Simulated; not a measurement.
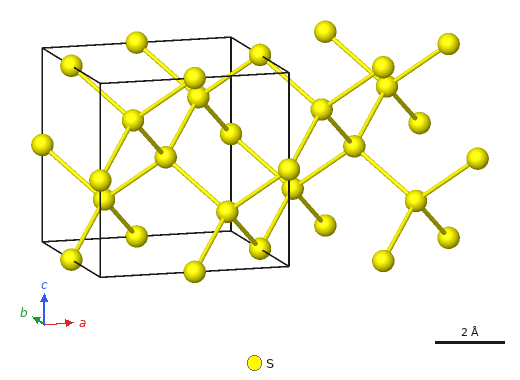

This is a symmetric starting cell of S (made from another compound by putting S in place of Se). Style: ball-and-stick. Shown: the conventional cell (4 times the calculation's cell), repeated 2 × 1 × 1 with one cell outlined, slightly off an axis. Lengths and directions refer to the drawn axes.

The calculation used an electronic-structure code, DFT PBE, scalar-relativistic, plane waves, PAW. Settings: plane-wave cutoff 420 eV; k-point mesh 14 × 14 × 14; occupations gaussian; smearing width 0.1 eV; no spin polarisation.

Now this is done to it. All lengths are scaled by −3.8 % (volume −10.9 %), the atoms keeping their fractional coordinates. No relaxation follows. The starting cell wasn't computed here and needn't be at equilibrium, so the pressure needn't be due to the change alone.

Input file:
```yaml
crystal:
  lattice:
    - [0.0, 2.7824996949, 2.7824996949]
    - [2.7824996949, 0.0, 2.7824996949]
    - [2.7824996949, 2.7824996949, 0.0]
  atoms:
    - { symbol: S, position: [0.5, 0.5, 0.5] }
    - { symbol: S, position: [0.75, 0.75, 0.75] }
basis:
  ecutwfc: 420
kpoints:
  mp_grid: { grid: [14, 14, 14] }
hamiltonian:
  xc: pbe
scf:
  occupations: { method: gaussian, width: 0.1 }
output:
  forces: true
  stress: true
  eigenvalues: true
  populations: true
```

Run as
```bash
dft run input.yaml --threads 1 --pin off --max-ram 1331MiB --backend cpu --events-out ev --progress --plain --runs-dir out
```

Question: Predict the response.

Answer: The pressure is 6.4 GPa (not all of it need come from the change, since the unchanged cell can be under pressure at this level too). All forces vanish by symmetry. Near-neighbour distances before and after: S–S 2.504 → 2.410 Å. The space group stays Fd-3m (No. 227).

The changed structure in the same view:

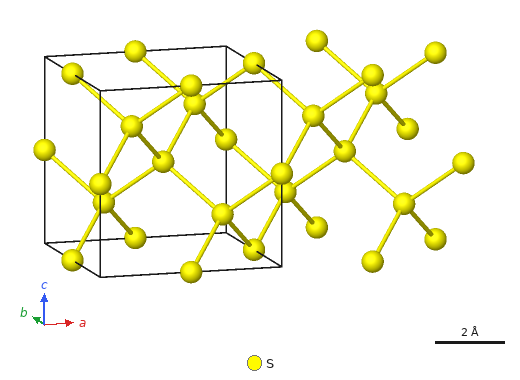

Cost: the PBE single point behind this (2 atoms in its input) took 5.2 s of wall time on one thread (processor not recorded). The program was a development build.
